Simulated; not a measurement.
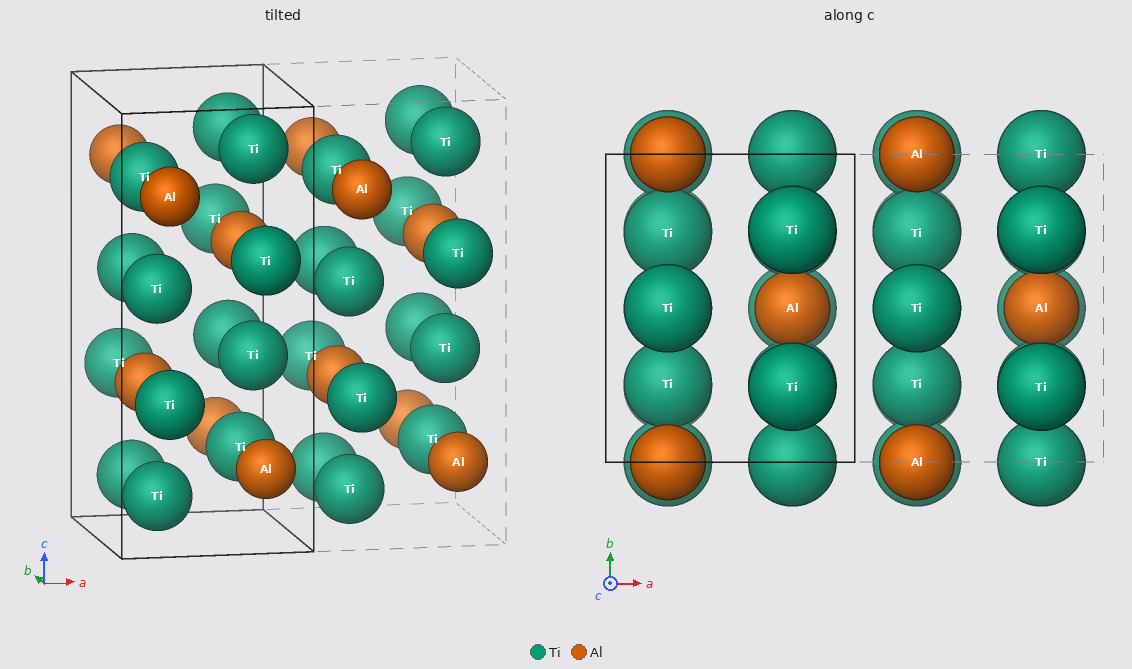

An orthographic spheres-only view of the structure, slightly off an axis and along the c axis. The structure is repeated 2×1×1 times; solid lines mark one conventional unit cell. Cell: a = 4.654 Å, b = 5.755 Å, c = 10.719 Å, α = 90.00°, β = 90.00°, γ = 90.00°.

Caption:

- The solid is Ti3Al.
- The atoms follow space group Pmma (No. 51); the Bravais lattice is primitive orthorhombic.
- One cell contains 12 Ti, 4 Al, 16 atoms in all.
- Al takes two kinds of site: 2f with twelve Ti in an anticuboctahedral arrangement at about 2.8 Å; 2e with ten Ti at about 2.8 Å. Some metal-metal contacts may not be counted.

Origin of the cell: a structure as deposited in the Crystallography Open Database. The crystal was then opened or pressed together across a cut. The program was used for an electronic-structure calculation on it.

At this level of theory the run's own cell isn't at rest (forces up to 1.1 eV/Å), so its distances can differ from those at equilibrium, the more so the softer the solid.

The PBE single point behind this (16 atoms in its input) took 46 s of wall time on 2 threads of Arm Neoverse V2, with a peak memory of 1.3 GiB. The host was shared with other jobs. The program was a development build.
